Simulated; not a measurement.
**Run report: CuO, single-point calculation**

- system: CuO (Cc, 4 atoms in the cell)
- method: DFT PBEsol, scalar-relativistic, plane waves, PAW, spin-polarised

The structure derives from an entry of the Crystallography Open Database. Figures and captions count atoms from 1; the log counts them from 0 in places.

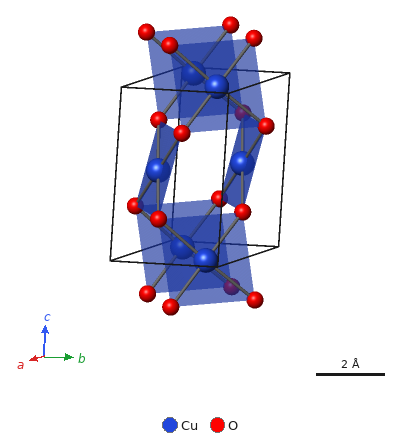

Fig. 1: The structure (polyhedral view of the cell 2 times as large as that of the calculation, set on its symmetry axes, seen slightly off an axis; polyhedra are completed across the faces of the cell). An atom can appear more than once, as a periodic image.

### Input file
```yaml
crystal:
  lattice:
    - [2.34465, -1.7134, 0.0]
    - [2.34465, 1.7134, 0.0]
    - [-0.86055, 0.0, 5.05944]
  atoms:
    - { symbol: Cu, position: [0.0032, 0.4968, 0.0], spin: 1.0 }
    - { symbol: Cu, position: [0.4968, 0.0032, 0.5], spin: 1.0 }
    - { symbol: O, position: [0.5714, 0.4056, 0.2537] }
    - { symbol: O, position: [0.4056, 0.5714, 0.7537] }
basis:
  ecutwfc: 420
kpoints:
  mp_grid: { grid: [6, 6, 4] }
hamiltonian:
  xc: pbesol
scf:
  occupations: { method: gaussian, width: 0.1 }
  lower_state_search: "off"
output:
  forces: true
  stress: true
  eigenvalues: true
  populations: true
magnetization:
  spin_polarized: true
```

Hardware: 2 threads of Intel Xeon @ 2.50GHz (Skylake/Cascade Lake), 192 GiB of memory available, shared host.

Run as:
```bash
dft run input.yaml --threads 2 --pin off --max-ram 5120MiB --backend cpu --events-out ev --progress --plain --runs-dir out
```

### The program's output
```
Engine: dft, x86_64-unknown-linux-gnu
Pseudopotentials: kind: paw
Pseudopotential: Cu, paw, valence charge 19, recommended cutoff 420 eV (normal), Cu.paw
Pseudopotential: O, paw, valence charge 6, recommended cutoff 420 eV (normal), O.paw
Functional definition: PBEsol
  exchange = pbesol_x
  correlation = pbesol_c
Crystal: 4 atoms, lattice volume = 40.651 Å³
Basis set: ecut = 420 eV, 789 PW (Γ), exchange–correlation on 40×40×72 points (8 copies of the dense FFT grid, shifted against one another)
Bands: 32, of which v1, the nominal top of the filled ones, is band 25 counted from 1 (24 counted from 0)
Symmetry: 2 space group operations
Space group: Cc (ITA 9), of the structure as read, at distance tolerance 3.4e-5 Å
Magnetic group: BNS 9.37 (UNI 44), of the structure as read, at distance tolerance 3.4e-5 Å
k-points: 47 of 144 (time reversal used)
Non-local potential: Cu, projectors of the file, l = 0: 3, l = 1: 2, l = 2: 3, l = 3: 1
Non-local potential: O, projectors of the file, l = 0: 2, l = 1: 2, l = 2: 1
PAW form: soft (Blöchl's): semilocal exchange-correlation on the pseudo side does not see the compensation charge
PAW frozen core: Cu, regenerated for the run's functional, and the local potential with it (the file was generated under x = pbe(κ = 0.804, μ = 0.2195149727645171), c = pbe(β = 0.06672455060314922))
PAW frozen core: O, regenerated for the run's functional, and the local potential with it (the file was generated under x = pbe(κ = 0.804, μ = 0.2195149727645171), c = pbe(β = 0.06672455060314922))
PAW one-centre angular grid: Cu, 590 points (default); XC on 64 Gauss nodes
PAW one-centre angular grid: O, 110 points (default); XC on 64 Gauss nodes
Initial density: superposition of atomic densities (chi_scale 0.1, normalization cell, long waves kept (reshape's long-wave potential 0.00 eV rms))
Starting moments: Σ|m| = 2 μB on 2 of 4 sites
Initial wavefunctions: pseudopotential atomic-orbital guess
Functional: x = pbesol(κ = 0.804, μ = 0.12345679012345678), c = pbesol(β = 0.046)
iter 1 solved again at ethr=9.50e-4 eV; its pass at ethr=3.10e-3 eV (dr2=4.75e-1 eV) is discarded
SCF iter   1: F=—  HF=-14295.841788 eV  |F-HF|=—  |Δ(HF+E_count)|=         —  Δρ=8.96e-2 (↑8.96e-2 ↓8.37e-2)  dr2=4.78e-1  dr2_m=2.43e0  M=0.556 μB ∫|m|=0.605 μB  β_m=0.30  ethr=9.50e-4  ⟨swp⟩=1.1  Hψ=14211  notcnv=0
preconditioner: auto → Kerker (q_TF=auto, 2.824 Å⁻¹)  [metal: Δε(μ)=0.003 eV  Ē_g=13.194 eV  σ=0.100 eV  W_gap=0.02  n_scr=20 (ndim 8)  ℏωp=34.0 eV  f_vac=0.000  D(μ)=2.02/eV (n_scr^D=20)]
spin=Collinear: Kerker preconditioning applied to the charge; magnetization (m = ρ↑ − ρ↓) channel mixes plain (no charge-response kernel on spin).
SCF iter   2: F=—  HF=-14296.041930 eV  |F-HF|=—  |Δ(HF+E_count)|=   2.00e-1  Δρ=7.04e-2 (↑7.04e-2 ↓5.41e-2)  dr2=2.16e-1  dr2_m=1.27e0  M=0.535 μB ∫|m|=0.581 μB  β_m=0.30  ethr=9.50e-4  ⟨swp⟩=2.2  Hψ=3904  notcnv=0
SCF iter   3: F=—  HF=-14296.212798 eV  |F-HF|=—  |Δ(HF+E_count)|=   1.71e-1  Δρ=5.15e-2 (↑5.15e-2 ↓3.92e-2)  dr2=8.51e-2  dr2_m=7.13e-1  M=0.494 μB ∫|m|=0.537 μB  β_m=0.30  ethr=4.33e-4  ⟨swp⟩=2.5  Hψ=5145  notcnv=0  defer=112
SCF iter   4: F=—  HF=-14296.303721 eV  |F-HF|=—  |Δ(HF+E_count)|=   9.09e-2  Δρ=3.68e-2 (↑3.68e-2 ↓2.93e-2)  dr2=2.60e-2  dr2_m=4.05e-1  M=0.457 μB ∫|m|=0.497 μB  β_m=0.30  ethr=1.70e-4  ⟨swp⟩=2.0  Hψ=4663  notcnv=0  defer=164
SCF iter   5: F=—  HF=-14296.319731 eV  |F-HF|=—  |Δ(HF+E_count)|=   1.60e-2  Δρ=2.72e-2 (↑2.72e-2 ↓2.48e-2)  dr2=4.64e-3  dr2_m=2.51e-1  M=0.410 μB ∫|m|=0.447 μB  β_m=0.30  ethr=5.21e-5  ⟨swp⟩=1.0  Hψ=2861  notcnv=0  defer=164
SCF iter   6: F=—  HF=-14296.333329 eV  |F-HF|=—  |Δ(HF+E_count)|=   1.36e-2  Δρ=2.08e-2 (↑2.03e-2 ↓2.08e-2)  dr2=1.59e-4  dr2_m=1.57e-1  M=0.372 μB ∫|m|=0.405 μB  β_m=0.30  ethr=9.29e-6  ⟨swp⟩=2.0  Hψ=4325  notcnv=0  defer=164
SCF iter   7: F=—  HF=-14296.342827 eV  |F-HF|=—  |Δ(HF+E_count)|=   9.50e-3  Δρ=1.75e-2 (↑1.52e-2 ↓1.75e-2)  dr2=1.51e-3  dr2_m=9.96e-2  M=0.340 μB ∫|m|=0.370 μB  β_m=0.30  ethr=3.17e-7  ⟨swp⟩=2.0  Hψ=5333  notcnv=0  defer=165
SCF iter   8: F=—  HF=-14296.348250 eV  |F-HF|=—  |Δ(HF+E_count)|=   5.42e-3  Δρ=1.38e-2 (↑1.22e-2 ↓1.38e-2)  dr2=7.26e-4  dr2_m=6.29e-2  M=0.313 μB ∫|m|=0.341 μB  β_m=0.30  ethr=3.17e-7  ⟨swp⟩=2.2  Hψ=4940  notcnv=0  defer=165
Mixer restart at iter 8: flushing history
spin-set hold released at iteration 8 (site moments contracting): the magnetisation degrees of freedom join the quasi-Newton model from the next iteration; the mixer history was flushed
SCF iter   9: F=—  HF=-14296.351818 eV  |F-HF|=—  |Δ(HF+E_count)|=   3.57e-3  Δρ=1.10e-2 (↑9.95e-3 ↓1.10e-2)  dr2=3.41e-4  dr2_m=4.08e-2  M=0.289 μB ∫|m|=0.315 μB  β_m=0.52  ethr=3.17e-7  ⟨swp⟩=2.1  Hψ=4355  notcnv=0  defer=167
SCF iter  10: F=—  HF=-14296.359250 eV  |F-HF|=—  |Δ(HF+E_count)|=   7.43e-3  Δρ=3.65e-3 (↑2.79e-3 ↓3.65e-3)  dr2=3.47e-4  dr2_m=3.82e-3  M=0.187 μB ∫|m|=0.203 μB  β_m=0.82  ethr=3.17e-7  ⟨swp⟩=2.0  Hψ=5445  notcnv=0  defer=170
SCF iter  11: F=—  HF=-14296.361483 eV  |F-HF|=—  |Δ(HF+E_count)|=   2.23e-3  Δρ=2.63e-3 (↑2.63e-3 ↓1.52e-3)  dr2=2.80e-3  dr2_m=6.34e-4  M=0.120 μB ∫|m|=0.130 μB  β_m=0.75  ethr=3.17e-7  ⟨swp⟩=2.1  Hψ=5518  notcnv=0  defer=169
SCF iter  12: F=—  HF=-14296.361111 eV  |F-HF|=—  |Δ(HF+E_count)|=   3.72e-4  Δρ=1.24e-3 (↑1.02e-3 ↓1.24e-3)  dr2=1.02e-4  dr2_m=4.43e-4  M=0.103 μB ∫|m|=0.111 μB  β_m=0.87  ethr=3.17e-7  ⟨swp⟩=2.0  Hψ=5409  notcnv=0  defer=169
SCF iter  13: F=—  HF=-14296.361670 eV  |F-HF|=—  |Δ(HF+E_count)|=   5.59e-4  Δρ=3.05e-4 (↑2.90e-4 ↓3.05e-4)  dr2=4.79e-6  dr2_m=2.96e-5  M=0.023 μB ∫|m|=0.025 μB  β_m=0.94  ethr=2.03e-7  ⟨swp⟩=2.0  Hψ=5238  notcnv=0  defer=170
SCF iter  14: F=—  HF=-14296.361703 eV  |F-HF|=—  |Δ(HF+E_count)|=   3.25e-5  Δρ=1.84e-4 (↑1.45e-4 ↓1.84e-4)  dr2=2.30e-5  dr2_m=1.45e-6  M=0.005 μB ∫|m|=0.006 μB  β_m=0.97  ethr=9.59e-9  ⟨swp⟩=2.0  Hψ=5219  notcnv=0  defer=170
SCF iter  15: F=—  HF=-14296.361699 eV  |F-HF|=—  |Δ(HF+E_count)|=   3.28e-6  Δρ=3.24e-5 (↑3.24e-5 ↓1.69e-5)  dr2=4.05e-7  dr2_m=3.33e-8  M=0.001 μB ∫|m|=0.001 μB  β_m=0.92  ethr=9.59e-9  ⟨swp⟩=2.0  Hψ=4960  notcnv=0  defer=170
SCF iter  16: F=—  HF=-14296.361700 eV  |F-HF|=—  |Δ(HF+E_count)|=   1.40e-7  Δρ=1.23e-5 (↑9.82e-6 ↓1.23e-5)  dr2=1.44e-7  dr2_m=1.59e-9  M=-0.000 μB ∫|m|=0.000 μB  β_m=0.96  ethr=8.09e-10  ⟨swp⟩=2.2  Hψ=4529  notcnv=0  defer=170
iter 17 did not close the SCF: its close was put off for a magnetic moment that had not settled (scf_convergence_deferred on its scf_iter line)
SCF iter  17: F=-14296.361700 eV  HF=-14296.361700 eV  |F-HF|=2.20e-8  |Δ(HF+E_count)|=   6.50e-9  Δρ=6.78e-6 (↑2.38e-6 ↓6.78e-6)  dr2=2.03e-8  dr2_m=3.34e-9  M=-0.000 μB ∫|m|=0.000 μB  β_m=0.92  ethr=2.00e-10  ⟨swp⟩=7.1  Hψ=10312  notcnv=0
iter 18 did not close the SCF: its close was put off for a magnetic moment that had not settled (scf_convergence_deferred on its scf_iter line)
SCF iter  18: F=-14296.361700 eV  HF=-14296.361700 eV  |F-HF|=1.78e-10  |Δ(HF+E_count)|=   1.88e-9  Δρ=1.29e-6 (↑1.29e-6 ↓9.31e-7)  dr2=1.08e-9  dr2_m=1.16e-10  M=-0.000 μB ∫|m|=0.000 μB  β_m=0.96  ethr=4.05e-11  ⟨swp⟩=1.9  Hψ=8685  notcnv=0
SCF iter  19: F=-14296.361700 eV  HF=-14296.361700 eV  |F-HF|=1.27e-11  |Δ(HF+E_count)|=  3.38e-10  Δρ=3.52e-7 (↑2.73e-7 ↓3.52e-7)  dr2=1.24e-10  dr2_m=4.76e-12  M=-0.000 μB ∫|m|=0.000 μB  ethr=2.16e-12  ⟨swp⟩=1.0  Hψ=7689  notcnv=0
WARN: the starting moments were not kept: the SCF closed with an absolute magnetisation of 5.8e-6 μB, where they sum to 2 μB in size (2 sites). That is at most 0.1 of that sum. Measured as dr2_m measures the in/out step, that magnetisation stands 2.2e-11 eV from none, at or under the dr2_threshold of 1.0e-7 eV: it is no larger than a step whose dr2_m would equal this threshold. The system may hold no moment; this SCF shows only that its start led to no more than that. To try another start: raise the starting moments (crystal.atoms[].spin, magnetization.per_species, magnetization.initial_magnetization, or on a non-collinear deck that types none of these the spinor_matrix: blocks that start its atoms; where the total moment is fixed, keep their sum and leave initial_magnetization as it is; typed ones take the place of any that the run laid by itself, positive ones on a crystal's lanthanoids without a Hubbard term where scf.initial_density.shell_occupations: [] is typed) or, if the notice of its spin-set hold's release reads "site moments contracting" or "site moments show no strong build", lengthen the hold (scf.mixing.spin_hold: { on: { confirm: 4 } }). Each may lead to a state that holds a moment. A second SCF, from the converged charge density, with the starting moments and any scf.initial_density.shell_occupations laid on it anew, would have followed, and was not run: the deck does not ask for one (magnetization.retry_lost_moments is false, the default). To let it run, set magnetization.retry_lost_moments: true and run the deck again, where that key's refused combinations let it; where memory then withholds it, that run's warning says so.
SCF 1 converged in 19 iterations: F = -14296.361700 eV  dr2 = 1.24e-10
  greatest PAW one-centre occupation: 1.000 electrons in one spin orbital (limit 2), on the Cu atom at site 1 (counted from 0), in its partial waves of l = 0
```

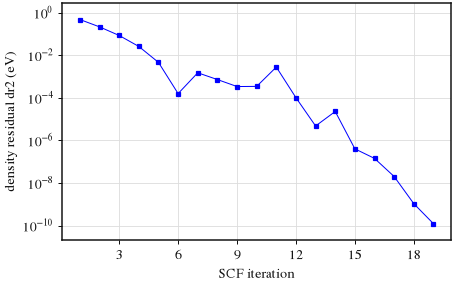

Fig. 2: Convergence of the self-consistent field: density residual dr2 against the SCF iteration. The residual falls unevenly and jumps up by a factor of two or more 3 times on the way down.

```
SCF converged after 19 iterations
Magnetization: -0.0000 μB (25.0000 up, 25.0000 down)
Absolute magnetization: 0.0000 μB (∫|ρ↑−ρ↓|, with the PAW one-centre terms)
Spin contamination: 0.0000 ħ² per cell (⟨S²⟩ above its minimum at these occupations)
Per-site moments (μB) at R_I (Å): [(-1.5085605287455281e-6, 0.7868002320176343), (-1.5085605283559158e-6, 0.7868002320176344), (-1.2218622252657555e-6, 0.7868002320176344), (-1.2218622252927102e-6, 0.7868002320176343)]
Free energy (F): -14296.361700 eV
Harris-Foulkes:  -14296.361700 eV  (|F-HF|=1.27e-11)
Internal energy: -14296.348377 eV  (E = F + TS)
E sigma→0 (E₀):  -14296.355038 eV
Entropy (-TS):   -0.013322 eV (-3.331 meV/atom)
Fermi energy:    12.018842 eV
--- Per-component energies (eV) ---
  E_band       = -861.379258
  E_kinetic    = 941.365507
  E_local      = -9671.312104  (includes V_loc(G=0)·N_el)
  E_nonlocal   = 883.214290
  E_hartree    = 4182.463275
  E_xc         = -320.482039
  E_vxc        = -413.494313  (∫ρ·V_xc dr)
  E_paw        = -3555.249904  (= ΣΔE_a)
  E_vpaw       = -966.084474  (= ΣTr[D̂ρ^β])
  E_aug_tail   = 0.005397  (compensation charges beyond the density's cutoff)
  E_ewald      = -6756.835779
  E_core_change = 0.482980  (= ΣΔE_core)
  E_smearing   = -0.013322  (= −TS)
  E_closure    = 0.000000  (closes the sum)
  Σ components = -14296.361700   (vs F -14296.361700, Δ=0.00e0)
--- Forces (eV/Å), atoms counted from 1 ---
  atom   1  Cu    -0.58066641     0.32321329     0.22435472
  atom   2  Cu    -0.58066641    -0.32321329     0.22435472
  atom   3  O      0.58066642     0.43023225    -0.22435517
  atom   4  O      0.58066642    -0.43023225    -0.22435517
  max |Σ_I F_I| component: 8.96e-7 eV/Å
--- Stress (GPa, compression-positive) ---
       -3.185736      -0.000000      -1.062813
       -0.000000      -0.404043       0.000000
       -1.062813       0.000000      -4.424003
  P = ⅓ Tr σ = -2.6713 GPa (-26.713 kbar)
--- Band table (eV; the first three rows and the last of 94) ---
  k-point 0 ↑: bands = ["-100.2238", "-100.2232", "-57.9133", "-57.9131", "-57.8784", "-57.8697", "-57.4618", "-57.4613", "-7.8649", "-6.5092", "3.7875", "6.4368", "6.8028", "8.6291", "8.7119", "8.7848", "8.9768", "9.2643", "9.3406", "9.5197", "9.7209", "9.8346", "9.9134", "10.4040", "12.2421", "12.9464", "13.6426", "17.8905", "20.0758", "25.1914", "27.4925", "28.1803"]
  k-point 1 ↑: bands = ["-100.2238", "-100.2233", "-57.9132", "-57.9131", "-57.8772", "-57.8711", "-57.4617", "-57.4614", "-7.6963", "-6.7457", "4.3714", "6.5664", "6.8197", "7.7265", "8.2881", "8.2925", "9.0940", "9.2595", "9.5508", "9.5972", "9.7764", "10.0191", "10.2779", "10.3161", "12.1894", "12.7202", "14.4312", "17.1344", "21.2604", "25.2097", "26.5704", "26.8940"]
  k-point 2 ↑: bands = ["-100.2235", "-100.2235", "-57.9131", "-57.9131", "-57.8741", "-57.8741", "-57.4616", "-57.4616", "-7.2538", "-7.2538", "5.8425", "5.8425", "6.8646", "6.8646", "7.9491", "7.9491", "9.2888", "9.2888", "9.6466", "9.6466", "9.8138", "9.8138", "10.5706", "10.5706", "12.2689", "12.2689", "15.8494", "15.8494", "23.5438", "23.5438", "26.1342", "26.1342"]
  k-point 46 ↓: bands = ["-100.2222", "-100.2222", "-57.9259", "-57.9259", "-57.8738", "-57.8738", "-57.4699", "-57.4699", "-6.3826", "-6.3826", "5.3905", "5.3905", "6.3444", "6.3444", "6.9770", "6.9770", "9.3397", "9.3397", "9.8004", "9.8004", "10.3933", "10.3933", "10.7494", "10.7494", "11.6032", "11.6032", "17.1085", "17.1085", "20.8960", "20.8960", "24.7584", "24.7584"]
--- Löwdin populations: 4 sites ---
  site symbol       q [e]    m [muB]
     0     Cu     18.0094    -0.0000
     1     Cu     18.0094    -0.0000
     2      O      6.8763    -0.0000
     3      O      6.8763    -0.0000
  spilling = 0.004570 (of n_electrons = 50.000000)
```

### File populations.tsv
```
# site	symbol	l	j	q_up	q_dn
# orbitals = lowdin
# n_electrons = 50.000000
# spilling = 0.004570
0	Cu	0_3S	-	0.998699	0.998699
0	Cu	0_4S	-	0.292238	0.292238
0	Cu	1_3P	-	2.999341	2.999341
0	Cu	2_3D	-	4.714417	4.714418
1	Cu	0_3S	-	0.998699	0.998699
1	Cu	0_4S	-	0.292238	0.292238
1	Cu	1_3P	-	2.999341	2.999341
1	Cu	2_3D	-	4.714417	4.714418
2	O	0_2S	-	0.928419	0.928419
2	O	1_2P	-	2.509755	2.509756
3	O	0_2S	-	0.928419	0.928419
3	O	1_2P	-	2.509755	2.509756
```

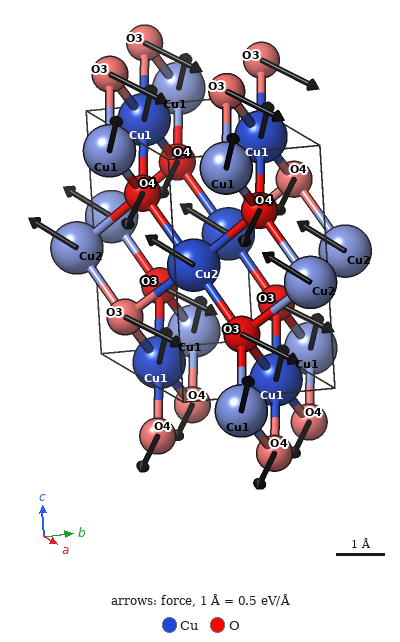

Fig. 3: Forces on the atoms as black arrows (ball-and-stick view of the cell 2 times as large as that of the calculation, set on its symmetry axes, seen slightly off an axis; neighbours outside the cell are drawn fainter; atoms are numbered from 1 in the order of the input). The largest act on O3, O4 (0.76 eV/Å); Cu1, Cu2 (0.70 eV/Å). The geometry is not a stationary point of this energy.

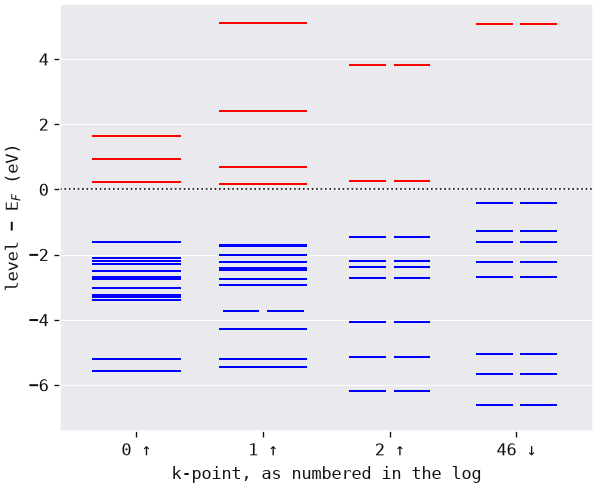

Fig. 4: Kohn–Sham levels near the Fermi level (dotted) at the few k-points that the log prints; levels within 0.02 eV of each other stand side by side. The system is metallic on the full mesh.

### Summary

| quantity | value |
| --- | --- |
| outcome | converged |
| space group (tolerance 0.01 Å) | Cc (9) |
| electrons treated | 50 |
| free energy | −14296.3617 eV |
| Fermi energy | 12.019 eV |
| gap on the k-point mesh | none (metallic) |
| net moment of the cell | 0.00 μB |
| integrated absolute moment | 0.00 μB |
| pressure | −2.67 GPa |
| largest force (length of the vector) | 0.757 eV/Å |
| wall time | 16 s (CPU time 30 s) |
| peak memory | 0.39 GiB |

### Notes

Warnings of the run: starting moments were lost or changed.
